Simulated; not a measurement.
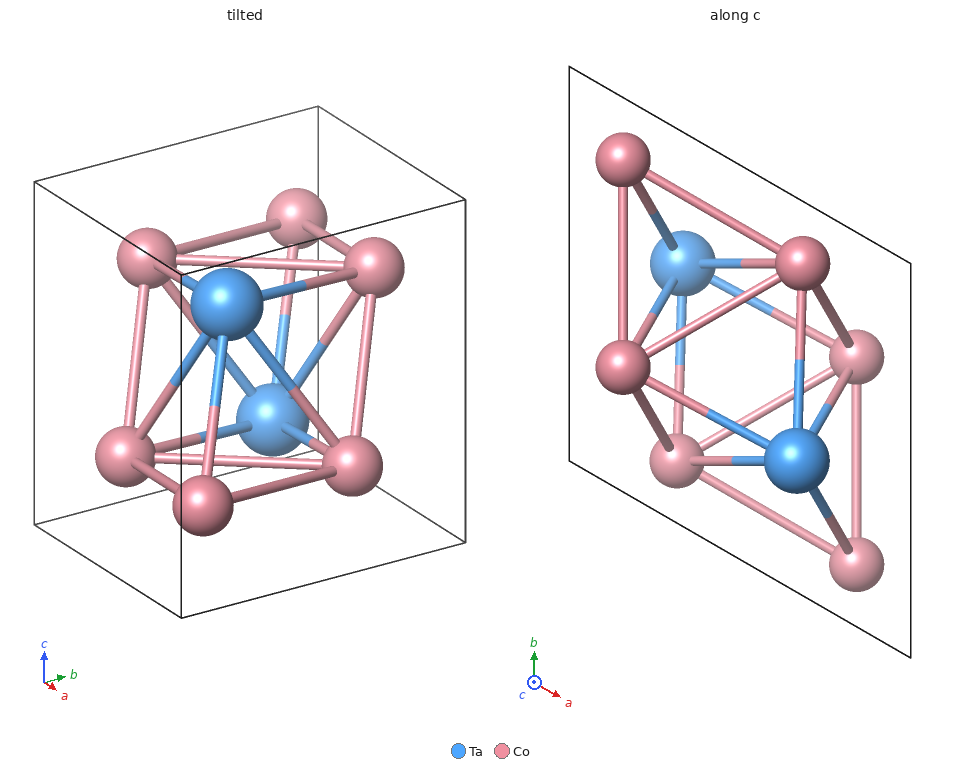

Ball-and-stick drawing of the structure, looking slightly off an axis and along the c axis. The wireframe shows the conventional unit cell. Cell: a = 5.17 Å, b = 5.17 Å, c = 4.15 Å, α = 90.00°, β = 90.00°, γ = 120.00°.

The initial geometry was a structure listed in the Materials Project. Earlier steps of the study may have refined or changed the cell and positions. The program was used for an electronic-structure calculation on it.

### Summary of the structure:

It has the composition TaCo₃. The structure has P6_3/mmc (No. 194) symmetry and a primitive hexagonal lattice. Content of the cell: 2 Ta, 6 Co (Z = 2). Coordination numbers (contacts within bonding distance): Ta 12 and Co 12. Not all metal-metal contacts are counted.

Electronic-structure method: DFT PBE, scalar-relativistic, plane waves, PAW. Parameters: wavefunction cutoff 420 eV, the zone sampled with 12×12×10 points, Gaussian smearing of 0.1 eV, no spin polarisation (a spin-restricted run, not always the ground state).

### Metal or not?

A metal: bands cross the Fermi level.

### How are the electrons shared out in a Bader analysis?

Ta +1.19 e; Co -0.40 e.

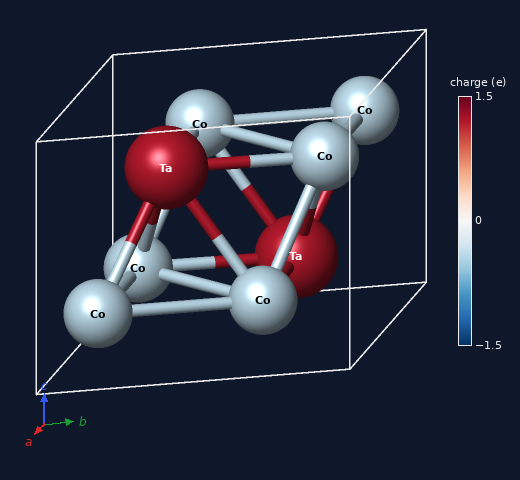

The atoms coloured by those charges. The run's cell of 8 atoms is drawn.

### Is the structure relaxed at this level of theory?

Yes. All forces vanish to within 0.01 eV/Å. The pressure is 0.0 GPa, close to zero.

The PBE single point behind this (8 atoms in its input) took 4.7 min of wall time on one thread of Arm Neoverse V2, with a peak memory of 1.1 GiB. The command was `dft run input.yaml --threads 1 --pin off --max-ram 2560MiB --backend cpu --events-out ev --progress --plain --runs-dir out`. The host was shared, and the program was a development build.
